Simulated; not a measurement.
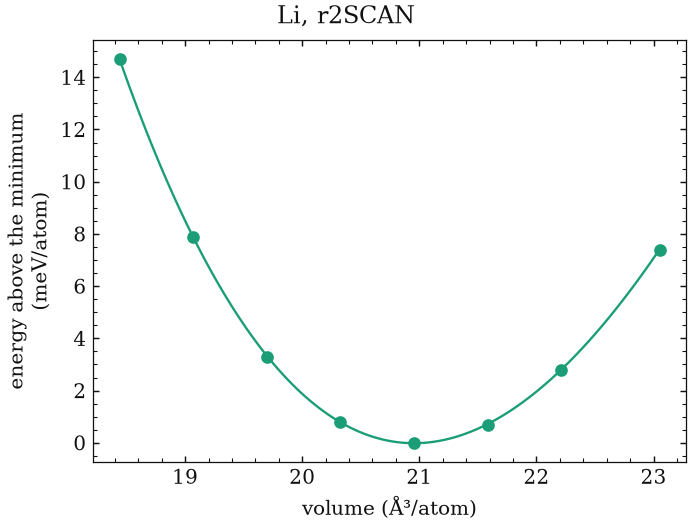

Energy above the minimum against volume for Li, space group Fm-3m (No. 225).

A third-order Birch–Murnaghan fit gives V0 = 20.95 Å³/atom, B0 = 13 GPa and B′ = 3.3. The energy above the minimum is 14.7 meV/atom at volume 18.441 Å³/atom and 7.4 meV/atom at 23.051 Å³/atom; the lowest computed point is at volume 20.955 Å³/atom (0.0 meV/atom), and no other minimum shows. The solid is metallic at every point.

Method: third-order Birch-Murnaghan fit to density functional energies at scaled volumes of the given relaxed cell, shape and atoms relaxed at each volume (as far as symmetry leaves them free); energies count from the fitted minimum; plane waves with PAW datasets, Γ-centred k mesh. Level: r2SCAN, no spin polarisation.

- wave cutoff: 500 eV
- k mesh: 16×16×16
- occupations: Gaussian
- smearing width: 0.1 eV

Starting cell:
```yaml
crystal:
  lattice:
    - [0.00000, 2.18820, 2.18820]
    - [2.18820, 0.00000, 2.18820]
    - [2.18820, 2.18820, 0.00000]
  atoms:
    - { symbol: Li, position: [0.00000, 0.00000, 0.00000] }
```

Wall times, where recorded: r2SCAN cell relaxation, 1 s on 4 threads of AMD EPYC 9R45 (Zen 5); r2SCAN single point (7 runs), 2 to 2.7 s each on one thread of Arm Neoverse V2. The times give a sense of scale, and aren't a controlled comparison. The hosts were shared, and the program was a development build.
